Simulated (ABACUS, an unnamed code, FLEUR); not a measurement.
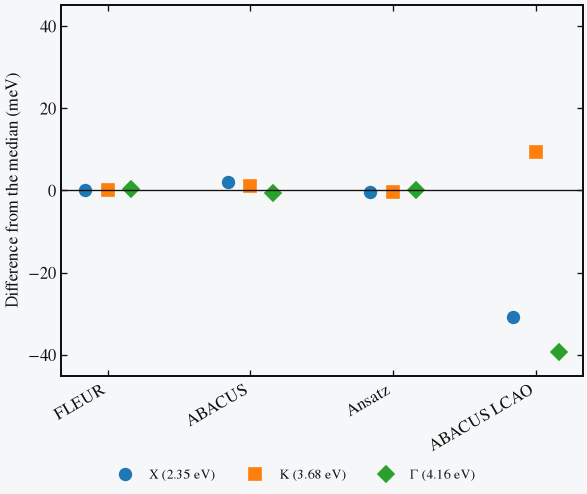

Lowest conduction level at each named k point, counted from the valence-band top at Γ, for rocksalt CaS, space group Fm-3m (No. 225), 2 atoms in the primitive cell; cubic a = 5.686 Å. Four runs by three programs used PBE (no spin polarisation, no spin-orbit coupling) on the same cell and 8×8×8 k mesh. The plot shows each result less the median of the plane-wave and all-electron runs, which the legend gives.

What spread should one expect between these programs?

The plane-wave and all-electron programs (unnamed code, ABACUS and FLEUR) agree within 3 meV at these points. ABACUS LCAO departs by up to −39 meV (at Γ). At a point that isn't plotted the departure is larger: +607 meV for ABACUS LCAO at L.

```csv
program,kind,valence electrons,X (eV),K (eV),Γ (eV)
FLEUR,all-electron,–,2.352,3.679,4.164
ABACUS,plane waves,16,2.354,3.680,4.163
unnamed code,plane waves,16,2.352,3.679,4.164
ABACUS LCAO,local basis,16,2.322,3.689,4.125
```

Settings. all-electron, Fermi-Dirac smearing of 0.05 eV (FLEUR). PseudoDojo NC SR 0.4.1 PBE standard, 925 eV cutoff, Fermi-Dirac smearing of 0.05 eV (ABACUS). Unnamed-code PAW, 420 eV cutoff, Fermi-Dirac smearing of 0.05 eV (unnamed code). PseudoDojo NC SR 0.4.1 PBE standard, DZP LCAO (the cutoffs set its grid) basis, Fermi-Dirac smearing of 0.05 eV (ABACUS 3.10.1).

LDA, GGA and most meta-GGA functionals understate gaps. ABACUS LCAO: the atomic orbitals were generated for these runs and aren't a published set. ABACUS LCAO: the basis of atomic orbitals isn't converged, which shifts gaps and empty levels.

Wall-clock times with 2 atoms in the input: PBE single point in the unnamed code, 0.79 s on 2 threads. The times give a sense of scale. The hosts were shared with other jobs. The unnamed code was a development build.
